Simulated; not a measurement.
**Nudged elastic band of Sr₈Ti₈O₂₃ (charge +2) (part 3 of 3)**

The same run, continued: Sr₈Ti₈O₂₃ (defect cell, 39 atoms in the cell, total charge +2); DFT PBEsol, scalar-relativistic, plane waves, PAW, no spin polarisation; cutoff 420 eV, 2×2×2 k-mesh, Gaussian smearing of 0.02 eV. The structure derives from a Materials Project entry. It belongs to a series of runs on one base structure; here: climbing-image band for the jump of O by 2.47 A.

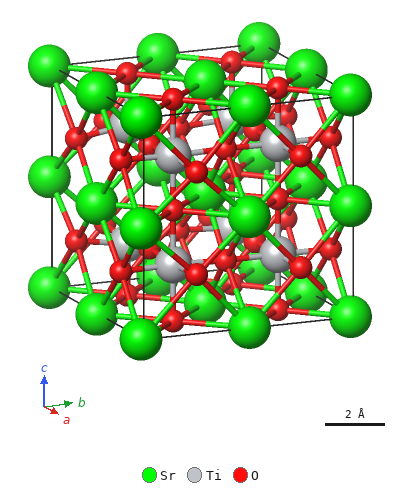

**Figure 1.** The input geometry (ball-and-stick view of the cell of the calculation, seen slightly off an axis).

## Output, continued
```
--- NEB band (7 images, 13 band iterations, 459 SCF iterations) ---
  forward barrier  = 0.527492 eV
  backward barrier = 0.527492 eV
  lagrangian_above_aufbau_ev (what the smearing adds, to first order; not taken off the barriers): saddle image +0.000000 eV, end points +0.000000 and +0.000000 eV
  climbing image's point = of an order that was not read
  energies are F+E_penalty+E_count in eV, relative to image 0
  image     s (Å)  Δ vs image 0  max|band force component| (eV/Å)
      0    0.0000      0.000000                                 —
      1    0.5121      0.084310                          3.848e-2
      2    1.0239      0.373541                          4.412e-2
  *   3    1.5356      0.527492                          3.032e-2
      4    2.0473      0.373541                          4.412e-2
      5    2.5591      0.084309                          3.848e-2
      6    3.0712      0.000000                                 —
  climbing-image geometry (image 3):
  cell:  # Å, volume = 471.3197 Å³
    - [0.0, -7.7822504618, 0.0]
    - [0.0, 0.0, -7.7822504618]
    - [7.7822504618, 0.0, 0.0]
  atoms:
    - { symbol: Sr, position: [-0.006874473497529512, -0.01234433515757857, 0.506874476651407] }
    - { symbol: Sr, position: [-0.006874477611022595, 0.5123443340905403, 0.5068744763234477] }
    - { symbol: Sr, position: [0.5058171698209504, -0.012047851701368859, 0.5056032911411465] }
    - { symbol: Sr, position: [0.5058171721005303, 0.5120478506909342, 0.505603291056492] }
    - { symbol: Sr, position: [-0.005603282422797071, -0.012047855675701208, -0.005817175473536303] }
    - { symbol: Sr, position: [-0.005603283087593634, 0.5120478524083005, -0.0058171717398810135] }
    - { symbol: Sr, position: [0.5053013915334189, -0.012194790014365377, -0.005301410822255878] }
    - { symbol: Sr, position: [0.5053013935868105, 0.5121947883084939, -0.005301410057952643] }
    - { symbol: Ti, position: [0.25977334234801097, 0.2499999993255666, 0.24022665856632644] }
    - { symbol: Ti, position: [0.25107640091529276, 0.7499999964171075, 0.24892359052942517] }
    - { symbol: Ti, position: [0.7313985917853695, 0.2500000061662683, 0.2598225934754909] }
    - { symbol: Ti, position: [0.7532951860713502, 0.7499999966089038, 0.24990594264006147] }
    - { symbol: Ti, position: [0.24017741306429125, 0.24999999450841384, 0.7686014106801689] }
    - { symbol: Ti, position: [0.25009406219084435, 0.7500000019684233, 0.7467048181337484] }
    - { symbol: Ti, position: [0.7482613506109795, 0.24999999880150148, 0.7517386461632715] }
    - { symbol: Ti, position: [0.7497304454981802, 0.7500000009634449, 0.7502695469709346] }
    - { symbol: O, position: [0.10112872670343417, 0.2500000008055258, 0.39887129986321684] }
    - { symbol: O, position: [0.006467203357659271, 0.7500000009620249, 0.2453429518502528] }
    - { symbol: O, position: [0.4983982036173324, 0.2500000032896834, 0.2815849437368165] }
    - { symbol: O, position: [0.5105532529512784, 0.7499999995828791, 0.24677863466050387] }
    - { symbol: O, position: [-0.003447099758843884, 0.25000000100415565, 0.7485308651570217] }
    - { symbol: O, position: [0.00017775239906251514, 0.7499999999900365, 0.7506029017980198] }
    - { symbol: O, position: [0.4906155221820434, 0.250000001365141, 0.7479300306821112] }
    - { symbol: O, position: [0.49956985607271737, 0.7500000004909376, 0.7488246860986771] }
    - { symbol: O, position: [0.26482768032999027, 0.49992280258080335, 0.23517231424567347] }
    - { symbol: O, position: [0.264827681867264, 1.0000771983473098, 0.2351723171754674] }
    - { symbol: O, position: [0.7700933356355507, 0.49353082914102436, 0.25188174675056285] }
    - { symbol: O, position: [0.7700933369911191, 1.0064691738962395, 0.2518817448638974] }
    - { symbol: O, position: [0.24811825093626894, 0.4935308289263782, 0.7299066634157219] }
    - { symbol: O, position: [0.24811825073186441, 1.0064691705212043, 0.7299066617028774] }
    - { symbol: O, position: [0.746982322062367, 0.5007443266186712, 0.7530176762247944] }
    - { symbol: O, position: [0.7469823220605266, 0.9992556741620111, 0.7530176761065805] }
    - { symbol: O, position: [0.21841506262161434, 0.2499999978397522, 0.0016018053405888028] }
    - { symbol: O, position: [0.25322136464724965, 0.7500000012568514, -0.010553250447345931] }
    - { symbol: O, position: [0.7520699764702943, 0.25000000047743437, 0.009384489381729645] }
    - { symbol: O, position: [0.7511753128965701, 0.7500000000922886, 0.0004301501979658269] }
    - { symbol: O, position: [0.25465704795812993, 0.7499999990823446, 0.4935327870362654] }
    - { symbol: O, position: [0.75146913783972, 0.25000000112878235, 0.5034470900983038] }
    - { symbol: O, position: [0.7493970965197017, 0.750000000729637, 0.49982223982200297] }
```

## The last band as extended XYZ (Å, eV, eV/Å)
```
39
Lattice="0.0000 -7.7823 0.0000 0.0000 0.0000 -7.7823 7.7823 0.0000 0.0000" Properties=species:S:1:pos:R:3:forces:R:3 image=0 energy=-60718.47680
Sr    3.8911    0.0669    0.0669    0.0000  -0.0018  -0.0018
Sr    3.8911    0.0669   -3.9580    0.0000  -0.0018   0.0018
Sr    3.8911   -3.9580    0.0669    0.0000   0.0018  -0.0018
Sr    3.8911   -3.9580   -3.9580    0.0000   0.0018   0.0018
Sr    0.0000    0.0683    0.0683    0.0000  -0.0047  -0.0047
Sr    0.0000    0.0683   -3.9594    0.0000  -0.0047   0.0047
Sr    0.0000   -3.9594    0.0683    0.0000   0.0047  -0.0047
Sr    0.0000   -3.9594   -3.9594    0.0000   0.0047   0.0047
Ti    1.8179   -1.9456   -1.9456   -0.0003   0.0000   0.0000
Ti    1.9758   -1.9456   -5.8367   -0.0003   0.0000   0.0000
Ti    1.9758   -5.8367   -1.9456   -0.0003   0.0000   0.0000
Ti    1.9423   -5.8367   -5.8367    0.0030   0.0000   0.0000
Ti    5.9644   -1.9456   -1.9456    0.0003   0.0000   0.0000
Ti    5.8065   -1.9456   -5.8367    0.0003   0.0000   0.0000
Ti    5.8065   -5.8367   -1.9456    0.0003   0.0000   0.0000
Ti    5.8399   -5.8367   -5.8367   -0.0030   0.0000   0.0000
O     2.0916   -0.0528   -1.9456    0.0014   0.0115   0.0000
O     1.9314   -0.0036   -5.8367   -0.0026   0.0076   0.0000
O     2.0916   -3.8383   -1.9456    0.0014  -0.0115   0.0000
O     1.9314   -3.8875   -5.8367   -0.0026  -0.0076   0.0000
O     5.6907   -0.0528   -1.9456   -0.0014   0.0116   0.0000
O     5.8509   -0.0036   -5.8367    0.0026   0.0076   0.0000
O     5.6907   -3.8383   -1.9456   -0.0014  -0.0116   0.0000
O     5.8509   -3.8875   -5.8367    0.0026  -0.0076   0.0000
O     2.0916   -1.9456   -3.8383    0.0014   0.0000  -0.0115
O     2.0916   -1.9456   -7.8351    0.0014   0.0000   0.0115
O     1.9314   -5.8367   -3.8875   -0.0026   0.0000  -0.0076
O     1.9314   -5.8367   -7.7859   -0.0026   0.0000   0.0076
O     5.6907   -1.9456   -3.8383   -0.0014   0.0000  -0.0116
O     5.6907   -1.9456   -7.8351   -0.0014   0.0000   0.0116
O     5.8509   -5.8367   -3.8875    0.0026   0.0000  -0.0076
O     5.8509   -5.8367   -7.7859    0.0026   0.0000   0.0076
O     0.0000   -1.9456   -1.9456    0.0000   0.0000   0.0000
O     0.0000   -1.9456   -5.8367    0.0000   0.0000   0.0000
O     0.0000   -5.8367   -1.9456    0.0000   0.0000   0.0000
O     0.0000   -5.8367   -5.8367    0.0000   0.0000   0.0000
O     3.8911   -1.9456   -5.8367    0.0000   0.0000   0.0000
O     3.8911   -5.8367   -1.9456    0.0000   0.0000   0.0000
O     3.8911   -5.8367   -5.8367    0.0000   0.0000   0.0000
39
Lattice="0.0000 -7.7823 0.0000 0.0000 0.0000 -7.7823 7.7823 0.0000 0.0000" Properties=species:S:1:pos:R:3:forces:R:3 image=6 energy=-60718.47680
Sr    3.9580    0.0000    0.0669   -0.0018   0.0000  -0.0018
Sr    3.9580    0.0000   -3.9580   -0.0018   0.0000   0.0018
Sr    3.9594   -3.8911    0.0683   -0.0047   0.0000  -0.0047
Sr    3.9594   -3.8911   -3.9594   -0.0047   0.0000   0.0047
Sr   -0.0669    0.0000    0.0669    0.0018   0.0000  -0.0018
Sr   -0.0669    0.0000   -3.9580    0.0018   0.0000   0.0018
Sr   -0.0683   -3.8911    0.0683    0.0047   0.0000  -0.0047
Sr   -0.0683   -3.8911   -3.9594    0.0047   0.0000   0.0047
Ti    1.9456   -2.0732   -1.9456    0.0000  -0.0004   0.0000
Ti    1.9456   -1.9153   -5.8367    0.0000  -0.0003   0.0000
Ti    1.9456   -5.7090   -1.9456    0.0000   0.0004   0.0000
Ti    1.9456   -5.8669   -5.8367    0.0000   0.0003   0.0000
Ti    5.8367   -1.9153   -1.9456    0.0000  -0.0003   0.0000
Ti    5.8367   -1.9488   -5.8367    0.0000   0.0030   0.0000
Ti    5.8367   -5.8669   -1.9456    0.0000   0.0003   0.0000
Ti    5.8367   -5.8334   -5.8367    0.0000  -0.0030   0.0000
O     3.8383   -1.7996   -1.9456    0.0116   0.0014   0.0000
O     1.9456    0.0000   -5.8367    0.0000   0.0000   0.0000
O     1.9456   -3.8911   -1.9456    0.0000   0.0000   0.0000
O     1.9456   -3.8911   -5.8367    0.0000   0.0000   0.0000
O     5.8367    0.0000   -1.9456    0.0000   0.0000   0.0000
O     5.8367    0.0000   -5.8367    0.0000   0.0000   0.0000
O     5.8367   -3.8911   -1.9456    0.0000   0.0000   0.0000
O     5.8367   -3.8911   -5.8367    0.0000   0.0000   0.0000
O     1.9456   -1.7996   -3.8383    0.0000   0.0014  -0.0116
O     1.9456   -1.7996   -7.8351    0.0000   0.0014   0.0116
O     1.9456   -5.9827   -3.8383    0.0000  -0.0014  -0.0116
O     1.9456   -5.9827   -7.8351    0.0000  -0.0014   0.0116
O     5.8367   -1.9598   -3.8875    0.0000  -0.0026  -0.0076
O     5.8367   -1.9598   -7.7859    0.0000  -0.0026   0.0076
O     5.8367   -5.8225   -3.8875    0.0000   0.0026  -0.0076
O     5.8367   -5.8225   -7.7859    0.0000   0.0026   0.0076
O     0.0528   -1.7996   -1.9456   -0.0116   0.0014   0.0000
O     0.0036   -1.9598   -5.8367   -0.0076  -0.0026   0.0000
O     0.0528   -5.9827   -1.9456   -0.0116  -0.0014   0.0000
O     0.0036   -5.8225   -5.8367   -0.0076   0.0026   0.0000
O     3.8875   -1.9598   -5.8367    0.0076  -0.0026   0.0000
O     3.8383   -5.9827   -1.9456    0.0116  -0.0014   0.0000
O     3.8875   -5.8225   -5.8367    0.0076   0.0026   0.0000
```

The run was set up as follows.

## Input file
```yaml
crystal:
  lattice:
    - [0.0, -7.7822504618, 0.0]
    - [0.0, 0.0, -7.7822504618]
    - [7.7822504618, 0.0, 0.0]
  atoms:
    - { symbol: Sr, position: [-0.0085981713, -0.0085981713, 0.5] }
    - { symbol: Sr, position: [-0.0085981713, 0.5085981713, 0.5] }
    - { symbol: Sr, position: [0.5085981713, -0.0085981713, 0.5] }
    - { symbol: Sr, position: [0.5085981713, 0.5085981713, 0.5] }
    - { symbol: Sr, position: [-0.008777041, -0.008777041, 0.0] }
    - { symbol: Sr, position: [-0.008777041, 0.508777041, 0.0] }
    - { symbol: Sr, position: [0.508777041, -0.008777041, 0.0] }
    - { symbol: Sr, position: [0.508777041, 0.508777041, 0.0] }
    - { symbol: Ti, position: [0.25, 0.25, 0.2335948372] }
    - { symbol: Ti, position: [0.25, 0.75, 0.2538833179] }
    - { symbol: Ti, position: [0.75, 0.25, 0.2538833179] }
    - { symbol: Ti, position: [0.75, 0.75, 0.2495812403] }
    - { symbol: Ti, position: [0.25, 0.25, 0.7664051628] }
    - { symbol: Ti, position: [0.25, 0.75, 0.7461166821] }
    - { symbol: Ti, position: [0.75, 0.25, 0.7461166821] }
    - { symbol: Ti, position: [0.75, 0.75, 0.7504187597] }
    - { symbol: O, position: [0.0067867386, 0.25, 0.2687620682] }
    - { symbol: O, position: [0.0004634819, 0.75, 0.2481769153] }
    - { symbol: O, position: [0.4932132614, 0.25, 0.2687620682] }
    - { symbol: O, position: [0.4995365181, 0.75, 0.2481769153] }
    - { symbol: O, position: [0.0067867386, 0.25, 0.7312379318] }
    - { symbol: O, position: [0.0004634819, 0.75, 0.7518230847] }
    - { symbol: O, position: [0.4932132614, 0.25, 0.7312379318] }
    - { symbol: O, position: [0.4995365181, 0.75, 0.7518230847] }
    - { symbol: O, position: [0.25, 0.4932132614, 0.2687620682] }
    - { symbol: O, position: [0.25, 1.0067867386, 0.2687620682] }
    - { symbol: O, position: [0.75, 0.4995365181, 0.2481769153] }
    - { symbol: O, position: [0.75, 1.0004634819, 0.2481769153] }
    - { symbol: O, position: [0.25, 0.4932132614, 0.7312379318] }
    - { symbol: O, position: [0.25, 1.0067867386, 0.7312379318] }
    - { symbol: O, position: [0.75, 0.4995365181, 0.7518230847] }
    - { symbol: O, position: [0.75, 1.0004634819, 0.7518230847] }
    - { symbol: O, position: [0.25, 0.25, 0.0] }
    - { symbol: O, position: [0.25, 0.75, 0.0] }
    - { symbol: O, position: [0.75, 0.25, 0.0] }
    - { symbol: O, position: [0.75, 0.75, 0.0] }
    - { symbol: O, position: [0.25, 0.75, 0.5] }
    - { symbol: O, position: [0.75, 0.25, 0.5] }
    - { symbol: O, position: [0.75, 0.75, 0.5] }
total_charge: 2
basis:
  ecutwfc: 420
  xc_grid: 2
kpoints:
  mp_grid: { grid: [2, 2, 2], shift: [0.5, 0.5, 0.5] }
hamiltonian:
  xc: pbesol
scf:
  occupations: { method: gaussian, width: 0.02 }
output:
  forces: true
neb:
  images: 5
  f_tol: 0.05
  max_iterations: 70
  order_check: false
  final_atoms:
    - { symbol: Sr, position: [0.0, -0.0085980162, 0.5085980162] }
    - { symbol: Sr, position: [0.0, 0.5085980162, 0.5085980162] }
    - { symbol: Sr, position: [0.5, -0.0087770485, 0.5087770485] }
    - { symbol: Sr, position: [0.5, 0.5087770485, 0.5087770485] }
    - { symbol: Sr, position: [0.0, -0.0085980162, -0.0085980162] }
    - { symbol: Sr, position: [0.0, 0.5085980162, -0.0085980162] }
    - { symbol: Sr, position: [0.5, -0.0087770485, -0.0087770485] }
    - { symbol: Sr, position: [0.5, 0.5087770485, -0.0087770485] }
    - { symbol: Ti, position: [0.2664049851, 0.25, 0.25] }
    - { symbol: Ti, position: [0.2461167155, 0.75, 0.25] }
    - { symbol: Ti, position: [0.7335950149, 0.25, 0.25] }
    - { symbol: Ti, position: [0.7538832845, 0.75, 0.25] }
    - { symbol: Ti, position: [0.2461167155, 0.25, 0.75] }
    - { symbol: Ti, position: [0.2504188371, 0.75, 0.75] }
    - { symbol: Ti, position: [0.7538832845, 0.25, 0.75] }
    - { symbol: Ti, position: [0.7495811629, 0.75, 0.75] }
    - { symbol: O, position: [0.231237846, 0.25, 0.4932132012] }
    - { symbol: O, position: [0.0, 0.75, 0.25] }
    - { symbol: O, position: [0.5, 0.25, 0.25] }
    - { symbol: O, position: [0.5, 0.75, 0.25] }
    - { symbol: O, position: [0.0, 0.25, 0.75] }
    - { symbol: O, position: [0.0, 0.75, 0.75] }
    - { symbol: O, position: [0.5, 0.25, 0.75] }
    - { symbol: O, position: [0.5, 0.75, 0.75] }
    - { symbol: O, position: [0.231237846, 0.4932132012, 0.25] }
    - { symbol: O, position: [0.231237846, 1.0067867988, 0.25] }
    - { symbol: O, position: [0.768762154, 0.4932132012, 0.25] }
    - { symbol: O, position: [0.768762154, 1.0067867988, 0.25] }
    - { symbol: O, position: [0.2518231705, 0.4995364721, 0.75] }
    - { symbol: O, position: [0.2518231705, 1.0004635279, 0.75] }
    - { symbol: O, position: [0.7481768295, 0.4995364721, 0.75] }
    - { symbol: O, position: [0.7481768295, 1.0004635279, 0.75] }
    - { symbol: O, position: [0.231237846, 0.25, 0.0067867988] }
    - { symbol: O, position: [0.2518231705, 0.75, 0.0004635279] }
    - { symbol: O, position: [0.768762154, 0.25, 0.0067867988] }
    - { symbol: O, position: [0.7481768295, 0.75, 0.0004635279] }
    - { symbol: O, position: [0.2518231705, 0.75, 0.4995364721] }
    - { symbol: O, position: [0.768762154, 0.25, 0.4932132012] }
    - { symbol: O, position: [0.7481768295, 0.75, 0.4995364721] }
```

Run as:
```bash
dft run input.yaml --threads 8 --pin off --max-ram 20480MiB --backend cpu --events-out ev --progress --plain --runs-dir out
```

## Results in brief

```tsv
quantity	value
outcome	converged
highest image above the start	0.527 eV
highest image above the end	0.527 eV
electrons treated	312
hardware	8 threads of Intel Xeon @ 2.70GHz, 189 GiB of memory available, shared host
wall time	12 min (CPU time 59 min)
peak memory	4.9 GiB
```

## Remarks

Whether the highest image is a saddle point, and of what order, was not checked.
